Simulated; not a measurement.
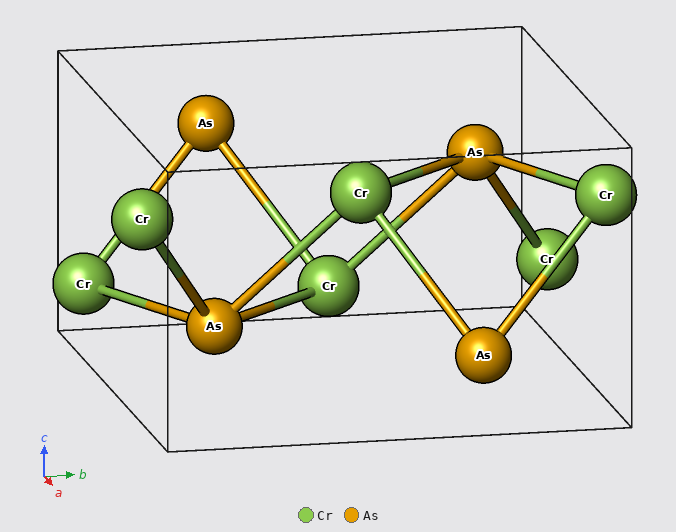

The figure gives a ball-and-stick picture of the atoms, viewed slightly off an axis. One simulation cell is framed, with atoms on its boundary repeated.

```xyz
8
Lattice="6.3089 0.0000 0.0000 0.0000 5.8212 0.0000 0.0000 0.0000 3.5347" Properties=species:S:1:pos:R:3 pbc="T T T"
Cr    1.1987    0.0582    0.8837
Cr    5.1102    5.7630    2.6510
Cr    4.3532    2.8524    2.6510
Cr    1.9558    2.9688    0.8837
As    3.6592    1.1642    0.8837
As    2.6497    4.6570    2.6510
As    0.5047    1.7464    2.6510
As    5.8042    4.0748    0.8837
```

Calculation details: unnamed code, DFT, PAW plane waves, r2SCAN; an energy cutoff of 500 eV, a 3×4×6 mesh of k-points, Fermi-Dirac smearing of 0.1 eV, collinear spins.

Question: Which magnetic order comes out?

Answer: In the lowest state found: ferromagnetic (within this cell). Site moments: 4 Cr +3.0 μB. The net spin moment of the whole cell is 11.9 μB.

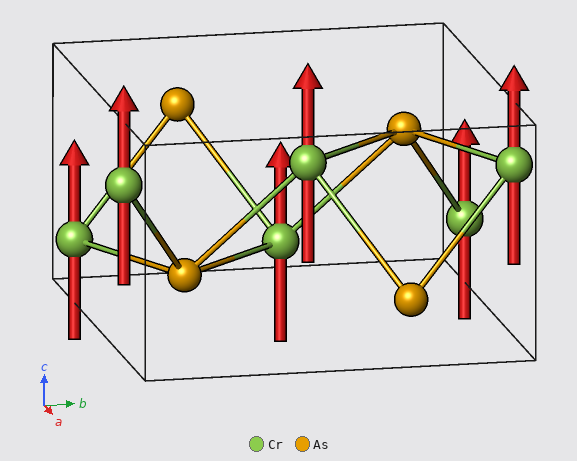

Arrows are the site magnetic moments above 0.25 μB (those induced on non-metal atoms are left out); longer means larger, and red and blue are up and down (without spin-orbit coupling the axis itself is arbitrary).

About the cell: it is a structure as deposited in the Crystallography Open Database, scaled to 104.2 % of the listed volume, and it is unrelaxed. It was the input of a calculation with the program.

At this level of theory the cell isn't at rest (force components up to 1.1 eV/Å), so its distances can differ from those at equilibrium, the more so the softer the solid, and its magnetic state may change on relaxation.

Timing: the run behind this (8 atoms in its input) took 4.2 min on one thread (processor not recorded). The program was a development build.
